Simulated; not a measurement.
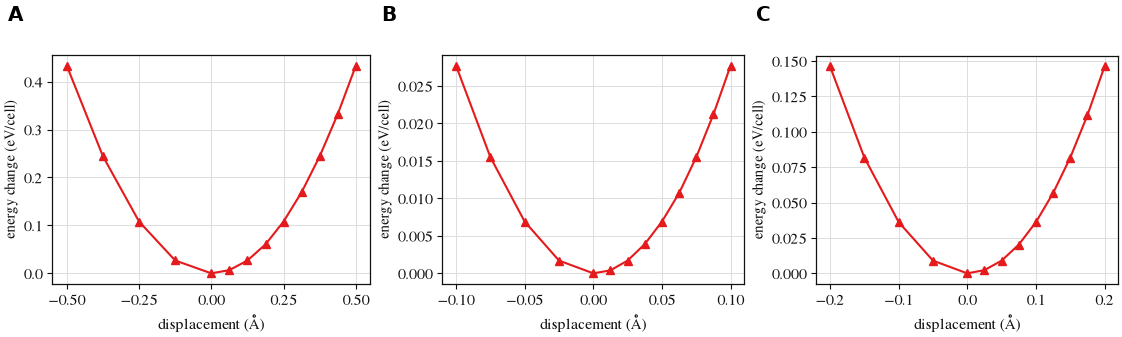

Each panel shows the energy change against displacement for one of these solids: HgPd, P4/mmm (No. 123), 16.9 Å³/atom, moved element Hg, direction [-0.53569, -0.53569, -0.65274]; YRh, Pm-3m (No. 221), 19.8 Å³/atom, moved element Y, direction [0.0, 0.0, 1.0]; ZrOs, Pm-3m (No. 221), 17.4 Å³/atom, moved element Zr, direction [0.0, 1.0, 0.0].

Computed with an electronic-structure code: all atoms of one element of a crystal moved along a line, all else fixed, by plane-wave density functional theory with PAW datasets, free energies less that of the undisturbed cell, pressure positive in compression; scalar-relativistic. Level: PBEsol, no spin polarisation.

Question: Match the panels to the solids.

Answer: A is YRh (energy change from 0.0000 eV/cell to 0.4333 eV/cell); B is HgPd (energy change from 0.0000 eV/cell to 0.0277 eV/cell); C is ZrOs (energy change from 0.0000 eV/cell to 0.1462 eV/cell).

For HgPd, limits of the calculation: reference crystal is not relaxed.

For YRh, limits of the calculation: reference crystal is not relaxed.

For ZrOs, limits of the calculation: reference crystal is not relaxed.

Cost: 27 of the runs behind this (PBEsol single point; inputs of 2 atoms) needed 4.2 to 86 s of wall time each (median 15 s), on one thread of Arm Neoverse V1 or Arm Neoverse V2. The hosts were shared, so the times are rough. The program was a development build.
